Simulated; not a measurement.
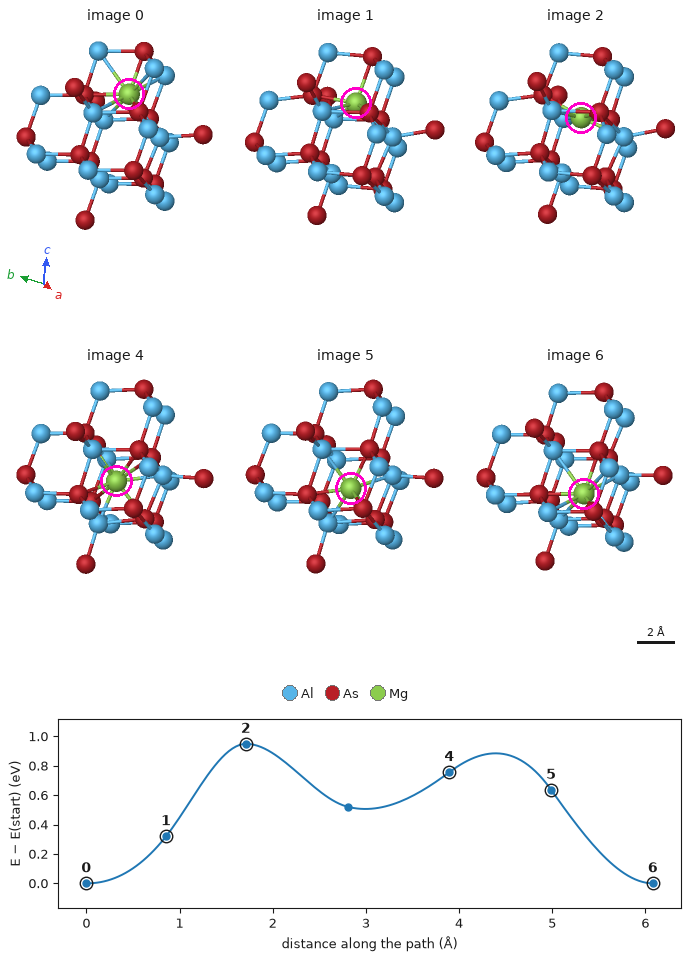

A nudged-elastic-band calculation for a defect cell of composition MgAl8As8 (cell charge +2) (17 atoms in the cell). Images are numbered from 0 (start) to 6 (end). The picture is a ball-and-stick view of the atoms within 5.6 Å of the middle of the path, seen from a free direction. The moving atom is ringed, with any periodic copies. Bonds to atoms that aren't drawn are left out.

These are results of an electronic-structure code, DFT PBEsol, scalar-relativistic, plane waves, PAW, not measurements.

Input file:
```yaml
crystal:
  lattice:
    - [0.0, 5.675801601, -5.675801601]
    - [5.675801601, 5.675801601, 0.0]
    - [5.675801601, 0.0, -5.675801601]
  atoms:
    - { symbol: Al, position: [0.4919003094, 0.0111488432, 0.4919136335] }
    - { symbol: Al, position: [0.5019041866, 0.5011193032, 0.5018003422] }
    - { symbol: Al, position: [0.0113633659, 0.0112073757, 0.4917577733] }
    - { symbol: Al, position: [0.0113778195, 0.4918094786, 0.4917029419] }
    - { symbol: Al, position: [0.4917724163, 0.0111957648, 0.011332456] }
    - { symbol: Al, position: [0.4917169911, 0.491836642, 0.0113475012] }
    - { symbol: Al, position: [0.0013518568, 0.0017556676, 0.0014043641] }
    - { symbol: Al, position: [0.0114138041, 0.4916925127, 0.0113942671] }
    - { symbol: As, position: [0.1249561693, 0.1249165217, 0.1249467061] }
    - { symbol: As, position: [0.1249197085, 0.6314373858, 0.1249109739] }
    - { symbol: As, position: [0.6310764546, 0.1250089915, 0.1250532939] }
    - { symbol: As, position: [0.6246998795, 0.6247621476, 0.1319458987] }
    - { symbol: As, position: [0.1250438307, 0.1249910085, 0.6311227352] }
    - { symbol: As, position: [0.1320375485, 0.6247302251, 0.6246734716] }
    - { symbol: As, position: [0.6249262534, 0.1313460551, 0.6249320681] }
    - { symbol: As, position: [0.6248584272, 0.6248987267, 0.6248654848] }
    - { symbol: Mg, position: [0.7520793709, 0.7509271137, 0.7519202571] }
total_charge: 2
basis:
  ecutwfc: 420
  xc_grid: 2
kpoints:
  mp_grid: { grid: [2, 2, 2], shift: [0.0, 0.0, 0.0] }
hamiltonian:
  xc: pbesol
scf:
  occupations: { method: gaussian, width: 0.02 }
output:
  forces: true
neb:
  images: 5
  f_tol: 0.05
  max_iterations: 70
  order_check: false
  final_atoms:
    - { symbol: Al, position: [0.4917724163, 0.0111957648, 0.511332456] }
    - { symbol: Al, position: [0.4917169911, 0.491836642, 0.5113475012] }
    - { symbol: Al, position: [0.0013518568, 0.0017556676, 0.5014043641] }
    - { symbol: Al, position: [0.0114138041, 0.4916925127, 0.5113942671] }
    - { symbol: Al, position: [0.4919003094, 0.0111488432, -0.0080863665] }
    - { symbol: Al, position: [0.5019041866, 0.5011193032, 0.0018003422] }
    - { symbol: Al, position: [0.0113633659, 0.0112073757, -0.0082422267] }
    - { symbol: Al, position: [0.0113778195, 0.4918094786, -0.0082970581] }
    - { symbol: As, position: [0.1250438307, 0.1249910085, 0.1311227352] }
    - { symbol: As, position: [0.1320375485, 0.6247302251, 0.1246734716] }
    - { symbol: As, position: [0.6249262534, 0.1313460551, 0.1249320681] }
    - { symbol: As, position: [0.6248584272, 0.6248987267, 0.1248654848] }
    - { symbol: As, position: [0.1249561693, 0.1249165217, 0.6249467061] }
    - { symbol: As, position: [0.1249197085, 0.6314373858, 0.6249109739] }
    - { symbol: As, position: [0.6310764546, 0.1250089915, 0.6250532939] }
    - { symbol: As, position: [0.6246998795, 0.6247621476, 0.6319458987] }
    - { symbol: Mg, position: [0.7520793709, 0.7509271137, 0.2519202571] }
```

Launched with:
```bash
dft run input.yaml --threads 4 --pin off --max-ram 8192MiB --backend cpu --events-out ev --progress --plain --runs-dir out
```

Question: Read off the barrier and say what moves.

Answer: The two ends have the same energy, and the highest point, image 2, lies 0.95 eV above the start. The profile has 2 maxima (images 2, 4) with a dip at image 3 (+0.52 eV), so the process runs in steps. The path has more than one stage, and so few images may leave a stage unresolved. The Mg atom travels furthest, 4.01 Å from end to end, along −c, on a path that bends up to 1.28 Å away from the straight line. At the highest image its nearest neighbour (As) is 2.49 Å away, against 2.49 Å at the start, and the surrounding atoms stand up to 0.37 Å off the mean of their end positions. The band converged in 14 iterations. The largest component of the band force went from 50 to 0.041 eV/Å. The climbing image converged on the top of the path. Its curvatures weren't checked.

Limits of the set-up: the periodic images lie only 8.0 Å apart, so the values are limited by the cell's size; the cell is charged, on a uniform background, and energies carry no finite-size correction.

A run of the PBEsol path search behind this (17 atoms in its input) took 5.8 min (wall time) on 4 threads of Arm Neoverse V2, with a peak memory of 2.1 GiB. The host was shared, and the program was a development build.
